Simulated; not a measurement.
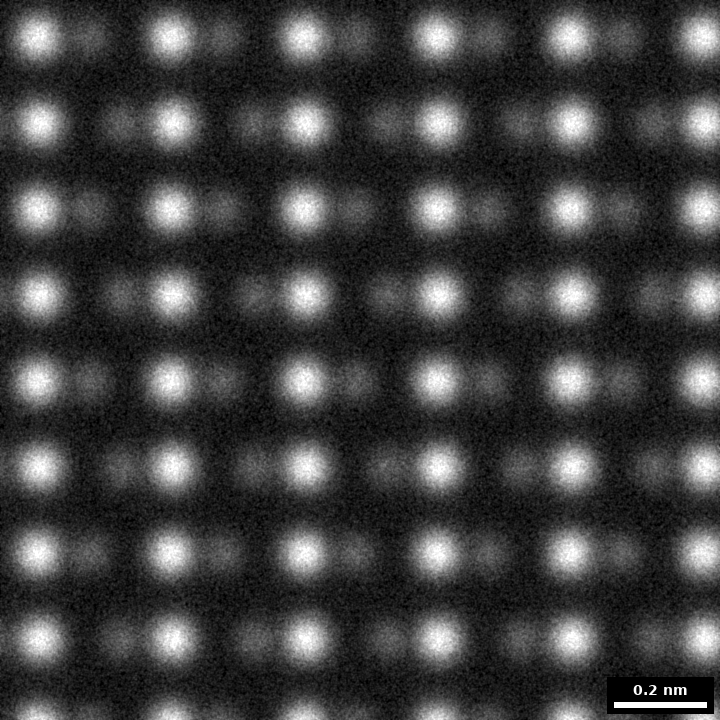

HAADF-like image of a crystal. The image is simulated as a sum over atoms of Z^1.8, blurred by a 0.69 Å probe (no channelling). The probe carries 15 % of its weight in a tail 2.5 times as wide. The display is stretched by a gamma of 0.65; percentages refer to the linear signal. Shot noise was added.

Question: Give the net of the columns and its spacings.

Answer: The pattern repeats on a rectangular net of 2.9 × 3.8 Å.

Question: What is the plane group of the image?

Answer: p2mg: mirror lines in one direction, glide lines across them, twofold points on the glide lines.

Question: How many columns does the smallest repeating cell hold, and how many levels of brightness?

Answer: 4 columns in the primitive cell of 10.9 Å², with 2 levels of brightness (about 100, 20 % of the brightest, counted from the darkest point).

The crystal is GePt (Pnma, No. 62) seen along [001]. Structure used: coordinates from a relaxation (final pressure about -3.7 GPa) with the program, DFT, PAW plane waves, r2scan.

The run behind this (8 atoms in its input) took 1.7 min of wall time on 2 threads (processor not recorded). The command was `dft run input.yaml --threads 2 --pin off --max-ram 2560MiB --backend cpu --events-out ev --progress --plain --runs-dir out`. The program was a development build.
